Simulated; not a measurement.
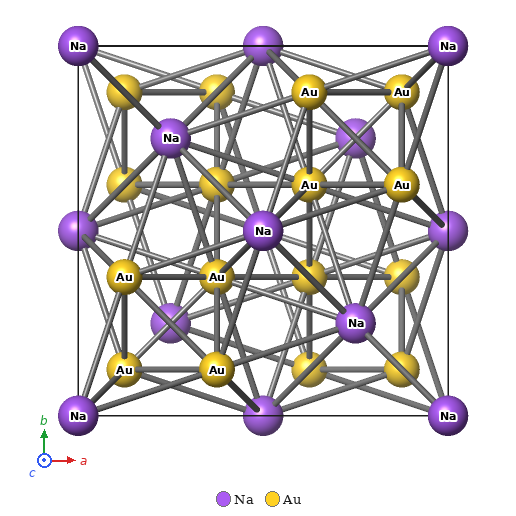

Crystal structure, ball-and-stick style, seen along the c axis. The wireframe shows the conventional unit cell.

Unit-cell dimensions: a = 7.790 Å, b = 7.790 Å, c = 7.790 Å, α = 90.00°, β = 90.00°, γ = 90.00°.

The bonds drawn are Au–Au up to 3.08 Å, Au–Na up to 3.62 Å, Na–Na up to 3.70 Å (cut-off distances).

The composition is NaAu2.

Lattice type?

Answer. Face-centred cubic.

What does the coordination shell of Au look like?

Answer. Six Na and six Au (about 3.2 Å to Na, 2.8 Å to Au).

How far does the bonding extend?

Answer. The bonds build a three-dimensional framework.

It goes back to a structure as deposited in the Crystallography Open Database. Earlier steps of the study may have refined or changed the cell and positions. It was run through an electronic-structure code as a DFT input.

At this level of theory the cell isn't at rest (compressed, at 5 GPa), so its distances can differ from those at equilibrium, the more so the softer the solid.

Time and hardware: the run behind this (6 atoms in its input) took 20 s of wall time on 2 threads (processor not recorded). The program was a development build.
